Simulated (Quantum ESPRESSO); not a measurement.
# LaBi (Fm-3m) in Quantum ESPRESSO: single point with PBEsol

Aim: the single point of LaBi with PBEsol.

Program: Quantum ESPRESSO 7.5. These are calculated values, not measurements. Logs are shortened: lines on timing, memory, paths and dates and some standing lists are left out, and cuts for length are marked.

**1. Starting point**

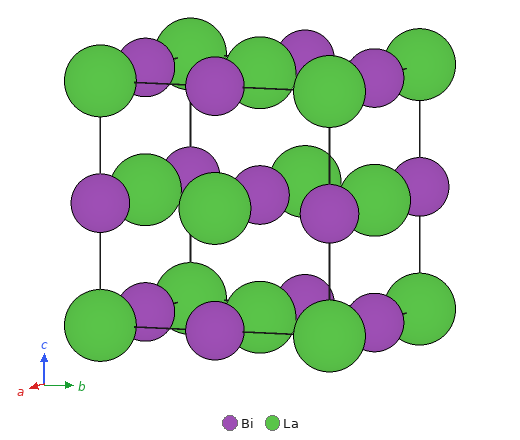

The structure, seen slightly off an axis (bismuth purple, lanthanum green).

**2. Single point, PBEsol**

Input file run.py:

```python
import numpy as np
from ase.calculators.espresso import Espresso, EspressoProfile
from ase.io import read

atoms = read('LaBi.cif')

input_data = {
    'control': {'calculation': 'scf', 'prefix': 'pwscf', 'outdir': './tmp', 'tprnfor': True, 'tstress': True, 'disk_io': 'nowf'},
    'system': {'ecutwfc': 110.0, 'nbnd': 20, 'occupations': 'smearing', 'smearing': 'fd', 'degauss': 0.00367493},
    'electrons': {'conv_thr': 4e-10, 'electron_maxstep': 120, 'mixing_beta': 0.5},
}
pseudopotentials = {'Bi': 'Bi.upf', 'La': 'La.upf'}
profile = EspressoProfile(command='mpirun -n 2 pw.x -nk 2', pseudo_dir='pseudo')
dft = Espresso(profile=profile, input_data=input_data, pseudopotentials=pseudopotentials, kpts=(7, 7, 7), koffset=(0, 0, 0))
atoms.calc = dft

print(f'energy {atoms.get_potential_energy():.8f} eV')
print('forces (eV/A)')
print(np.round(atoms.get_forces(), 6))
print('stress (eV/A^3, Voigt)')
print(np.round(atoms.get_stress(), 8))
print(f'Fermi level {dft.get_fermi_level():.4f} eV')
```

Input file LaBi.cif:

```cif
data_LaBi
_cell_length_a 4.64215602
_cell_length_b 4.64215602
_cell_length_c 4.64215602
_cell_angle_alpha 60.00000000
_cell_angle_beta 60.00000000
_cell_angle_gamma 60.00000000
_space_group_name_H-M_alt 'P1'
_space_group_name_Hall 'P 1'
_space_group_IT_number 1
loop_
_space_group_symop_operation_xyz
'x,y,z'
loop_
_atom_site_label
_atom_site_type_symbol
_atom_site_symmetry_multiplicity
_atom_site_Wyckoff_symbol
_atom_site_fract_x
_atom_site_fract_y
_atom_site_fract_z
_atom_site_occupancy
Bi1 Bi 1 a 0.5000000000 0.5000000000 0.5000000000 1
La1 La 1 a 0.0000000000 0.0000000000 0.0000000000 1
```

Potentials or basis: PseudoDojo 0.4.1 SR PBEsol standard.

On the command line:

```sh
$ OMP_NUM_THREADS=1 python run.py
```

The log of the run:

```text
energy -3186.96943823 eV
forces (eV/A)
[[ 0.  0.  0.]
 [ 0.  0. -0.]]
stress (eV/A^3, Voigt)
[ 0.00131205  0.00131205  0.00131205 -0.          0.          0.        ]
Fermi level 10.2511 eV
```

espresso.pwi:

```text
&CONTROL
   calculation      = 'scf'
   tstress          = .true.
   tprnfor          = .true.
   outdir           = './tmp'
   prefix           = 'pwscf'
   disk_io          = 'nowf'
   pseudo_dir       = 'pseudo'
/
&SYSTEM
   nbnd             = 20
   ecutwfc          = 110.0
   occupations      = 'smearing'
   degauss          = 0.00367493
   smearing         = 'fd'
   ntyp             = 2
   nat              = 2
   ibrav            = 0
/
&ELECTRONS
   electron_maxstep = 120
   conv_thr         = 4e-10
   mixing_beta      = 0.5
/
&IONS
/
&CELL
/
&FCP
/
&RISM
/
ATOMIC_SPECIES
Bi 208.9804 Bi.upf
La 138.90547 La.upf

K_POINTS automatic
7 7 7  0 0 0

CELL_PARAMETERS angstrom
4.64215602000000 0.00000000000000 0.00000000000000
2.32107801000000 4.02022504165086 0.00000000000000
2.32107801000000 1.34007501388362 3.79030451846306

ATOMIC_POSITIONS angstrom
Bi 4.6421560200 2.6801500278 1.8951522592  
La 0.0000000000 0.0000000000 0.0000000000
```

espresso.pwo:

```text
This program is part of the open-source Quantum ESPRESSO suite
     for quantum simulation of materials; please cite
         "P. Giannozzi et al., J. Phys.:Condens. Matter 21 395502 (2009);
         "P. Giannozzi et al., J. Phys.:Condens. Matter 29 465901 (2017);
         "P. Giannozzi et al., J. Chem. Phys. 152 154105 (2020);
     in publications or presentations arising from this work. More details at

Warning: card &CELL ignored
Warning: card &FCP ignored
Warning: card &RISM ignored

     Message from routine setup:
[... 7 lines left out ...]
     --------------------
     sticks:   dense  smooth     PW     G-vecs:    dense   smooth      PW
     Sum        2347    2347    649                74633    74633   11017

     Using Slab Decomposition

     bravais-lattice index     =            0
     lattice parameter (alat)  =       8.7724  a.u.
     unit-cell volume          =     477.3543 (a.u.)^3
     number of atoms/cell      =            2
     number of atomic types    =            2
     number of electrons       =        26.00
     number of Kohn-Sham states=           20
     kinetic-energy cutoff     =     110.0000  Ry
     charge density cutoff     =     440.0000  Ry
     scf convergence threshold =      4.0E-10
     mixing beta               =       0.5000
     number of iterations used =            8  plain     mixing
     Exchange-correlation= PBESOL
                           (   1   4  10   8   0   0   0)

     celldm(1)=   8.772404  celldm(2)=   0.000000  celldm(3)=   0.000000
     celldm(4)=   0.000000  celldm(5)=   0.000000  celldm(6)=   0.000000

     crystal axes: (cart. coord. in units of alat)
               a(1) = (   1.000000   0.000000   0.000000 )
               a(2) = (   0.500000   0.866025   0.000000 )
               a(3) = (   0.500000   0.288675   0.816497 )

     reciprocal axes: (cart. coord. in units 2 pi/alat)
               b(1) = (  1.000000 -0.577350 -0.408248 )
               b(2) = (  0.000000  1.154701 -0.408248 )
               b(3) = (  0.000000  0.000000  1.224745 )

     PseudoPot. # 1 for Bi read from file:
     Bi.upf
     Pseudo is Norm-conserving + core correction, Zval = 15.0
     Generated using ONCVPSP code by D. R. Hamann
     Using radial grid of 1472 points,  6 beta functions with:
                l(1) =   0
                l(2) =   0
                l(3) =   1
                l(4) =   1
                l(5) =   2
                l(6) =   2

     PseudoPot. # 2 for La read from file:
     La.upf
     Pseudo is Norm-conserving + core correction, Zval = 11.0
     Generated using ONCVPSP code by D. R. Hamann
     Using radial grid of 1812 points,  8 beta functions with:
                l(1) =   0
                l(2) =   0
                l(3) =   1
                l(4) =   1
                l(5) =   2
                l(6) =   2
                l(7) =   3
                l(8) =   3

     atomic species   valence    mass     pseudopotential
     Bi               15.00   208.98040     Bi( 1.00)
     La               11.00   138.90547     La( 1.00)

     12 Sym. Ops., with inversion, found

   Cartesian axes

     site n.     atom                  positions (alat units)
         1        Bi     tau(   1) = (   1.0000000   0.5773503   0.4082483  )
         2        La     tau(   2) = (   0.0000000   0.0000000   0.0000000  )

     number of k points=    44  Fermi-Dirac smearing, width (Ry)=  0.0037
                       cart. coord. in units 2pi/alat
        k(    1) = (   0.0000000   0.0000000   0.0000000), wk =   0.0058309
        k(    2) = (   0.0000000   0.0000000   0.1749636), wk =   0.0116618
        k(    3) = (   0.0000000   0.0000000   0.3499271), wk =   0.0116618
        k(    4) = (   0.0000000   0.0000000   0.5248907), wk =   0.0116618
        k(    5) = (   0.0000000   0.1649572  -0.0583212), wk =   0.0349854
        k(    6) = (   0.0000000   0.1649572   0.1166424), wk =   0.0349854
[... 36 lines left out ...]
        k(   43) = (   0.2857143  -0.6598289   0.4082483), wk =   0.0349854
        k(   44) = (   0.2857143  -0.6598289  -0.2916059), wk =   0.0699708

     Dense  grid:    74633 G-vectors     FFT dimensions: (  60,  60,  60)

     Initial potential from superposition of free atoms

     starting charge      25.9911, renormalised to      26.0000
     Starting wfcs are   19 randomized atomic wfcs +    1 random wfcs

     Self-consistent Calculation

     iteration #  1     ecut=   110.00 Ry     beta= 0.50
     Davidson diagonalization with overlap
     ethr =  1.00E-02,  avg # of iterations =  8.4

     Threshold (ethr) on eigenvalues was too large:
     Diagonalizing with lowered threshold

     Davidson diagonalization with overlap
     c_bands:  1 eigenvalues not converged
     c_bands:  2 eigenvalues not converged
     c_bands:  2 eigenvalues not converged
     c_bands:  2 eigenvalues not converged
     c_bands:  1 eigenvalues not converged
     c_bands:  2 eigenvalues not converged
     c_bands:  2 eigenvalues not converged
     c_bands:  2 eigenvalues not converged
     c_bands:  1 eigenvalues not converged
     c_bands:  1 eigenvalues not converged
     ethr =  8.03E-05,  avg # of iterations = 16.6

     total energy              =    -234.23654295 Ry
     estimated scf accuracy    <       0.01814310 Ry

     iteration #  2     ecut=   110.00 Ry     beta= 0.50
     Davidson diagonalization with overlap
     ethr =  6.98E-05,  avg # of iterations =  3.0
[... 58 lines left out ...]
     iteration #  8     ecut=   110.00 Ry     beta= 0.50
     Davidson diagonalization with overlap
     ethr =  4.60E-11,  avg # of iterations =  5.2

     total energy              =    -234.23795379 Ry
     estimated scf accuracy    <          4.6E-10 Ry

     iteration #  9     ecut=   110.00 Ry     beta= 0.50
     Davidson diagonalization with overlap
     c_bands:  1 eigenvalues not converged
     ethr =  1.76E-12,  avg # of iterations =  6.3

     End of self-consistent calculation

          k = 0.0000 0.0000 0.0000 (  9377 PWs)   bands (ev):

   -22.3862 -11.4152 -11.4152 -11.3622 -11.3622 -11.3622  -6.0042  -6.0042
    -6.0042  -0.2011  10.5572  10.5572  10.5572  11.5152  11.5152  11.5152
    12.0613  12.3216  12.3217  12.9720

          k = 0.0000 0.0000 0.1750 (  9342 PWs)   bands (ev):

   -22.3831 -11.4187 -11.4187 -11.3622 -11.3611 -11.3611  -6.0753  -5.9974
    -5.9974  -0.0150   9.4364   9.9602   9.9602  11.5247  11.7168  11.7168
    12.2313  12.3318  12.3322  12.5092

          k = 0.0000 0.0000 0.3499 (  9306 PWs)   bands (ev):

   -22.3761 -11.4266 -11.4266 -11.3621 -11.3585 -11.3585  -6.2251  -5.9822
    -5.9822   0.4210   7.9858   9.1636   9.1636  11.6395  12.0403  12.0403
    12.3458  12.3458  12.3593  12.7631
[... 205 lines left out ...]
          k = 0.1429-0.5774 0.4666 (  9309 PWs)   bands (ev):

   -22.3682 -11.4282 -11.4162 -11.3605 -11.3571 -11.3535  -6.2547  -6.0883
    -6.0120   0.5984   7.7431   8.8144   8.9852  11.7563  12.0915  12.2119
    12.2845  12.3423  12.3918  12.4204

          k = 0.1429-0.5774 0.6415 (  9303 PWs)   bands (ev):

   -22.3674 -11.4194 -11.4072 -11.3634 -11.3542 -11.3513  -6.2086  -6.1122
    -6.0747   0.3987   8.4308   9.1139   9.1857  11.2206  12.1666  12.2501
    12.2737  12.3153  12.3907  12.4742

          k = 0.1429-0.5774-0.4082 (  9270 PWs)   bands (ev):

   -22.3671 -11.4143 -11.4045 -11.3648 -11.3518 -11.3512  -6.2130  -6.1243
    -6.0744   0.3100   8.7017   9.1238   9.7134  10.7099  12.2115  12.2342
    12.2901  12.3009  12.3924  12.5466

          k = 0.2857-0.6598 0.0583 (  9279 PWs)   bands (ev):

   -22.3674 -11.4240 -11.4136 -11.3616 -11.3551 -11.3530  -6.2397  -6.1150
    -6.0258   0.5368   8.0064   8.7647   9.1474  11.4713  12.1756  12.1840
    12.2930  12.3204  12.3931  12.4399

          k = 0.2857-0.6598 0.2333 (  9309 PWs)   bands (ev):

   -22.3682 -11.4282 -11.4162 -11.3605 -11.3571 -11.3535  -6.2547  -6.0883
    -6.0120   0.5984   7.7431   8.8144   8.9852  11.7563  12.0915  12.2119
    12.2845  12.3423  12.3918  12.4204

          k = 0.2857-0.6598 0.4082 (  9301 PWs)   bands (ev):

   -22.3686 -11.4316 -11.4158 -11.3585 -11.3582 -11.3549  -6.2337  -6.1263
    -5.9843   0.6290   7.6315   8.8412   8.8970  12.0445  12.0696  12.0997
    12.2750  12.3456  12.3900  12.4125

          k = 0.2857-0.6598-0.2916 (  9308 PWs)   bands (ev):

   -22.3667 -11.4249 -11.4069 -11.3603 -11.3572 -11.3513  -6.1772  -6.1671
    -6.0584   0.4943   8.2945   8.7891   9.0126  11.7120  12.0278  12.2447
    12.2728  12.3329  12.3925  12.4211

     the Fermi energy is    10.2511 ev

!    total energy              =    -234.23795379 Ry
     estimated scf accuracy    <          9.1E-11 Ry
     smearing contrib. (-TS)   =      -0.00019565 Ry
     internal energy E=F+TS    =    -234.23775814 Ry

     The total energy is F=E-TS. E is the sum of the following terms:
     one-electron contribution =     -62.54266328 Ry
     hartree contribution      =      44.81372583 Ry
     xc contribution           =     -59.65197955 Ry
     ewald contribution        =    -156.85684114 Ry

     convergence has been achieved in   9 iterations

     Forces acting on atoms (cartesian axes, Ry/au):

     atom    1 type  1   force =     0.00000000    0.00000000    0.00000000
     atom    2 type  2   force =     0.00000000    0.00000000   -0.00000000

     Total force =     0.000000     Total SCF correction =     0.000000

     Computing stress (Cartesian axis) and pressure

          total   stress  (Ry/bohr**3)                   (kbar)     P=       -2.10
  -0.00001429  -0.00000000  -0.00000000           -2.10       -0.00       -0.00
  -0.00000000  -0.00001429   0.00000000           -0.00       -2.10        0.00
  -0.00000000   0.00000000  -0.00001429           -0.00        0.00       -2.10

=------------------------------------------------------------------------------=
   JOB DONE.
=------------------------------------------------------------------------------=
```

Wall time 32 s (2 MPI ranks of AMD EPYC 9R45 (Zen 5), shared host); peak memory 0.38 GiB.

Results:

```
Free energy            : -3186.9697 eV
Pressure               : -0.2 GPa
Band gap on the k mesh : none (metal or under the smearing width)
```

Levels at points of the mesh, in eV from the Fermi level:
```tsv
k point	band 10	band 11	band 12	band 13	band 14	band 15	band 16	band 17
(0.00, 0.00, 0.00)	-10.45	0.31	0.31	0.31	1.26	1.26	1.26	1.81
```

Caveat: spin-orbit coupling is left out, which moves the levels of the heavy elements.

**3. The reference run**

An earlier run on the cell as given: functional PBEsol; potentials or basis PseudoDojo 0.4.1 SR PBEsol standard; cutoff 1497 eV; density cutoff 5987 eV; k mesh 7 × 7 × 7; occupations fermi-dirac, width 0.05 eV; no spin polarisation.

- Pressure: -0.2 GPa
- Band gap on the k mesh: none (metal or under the smearing width)
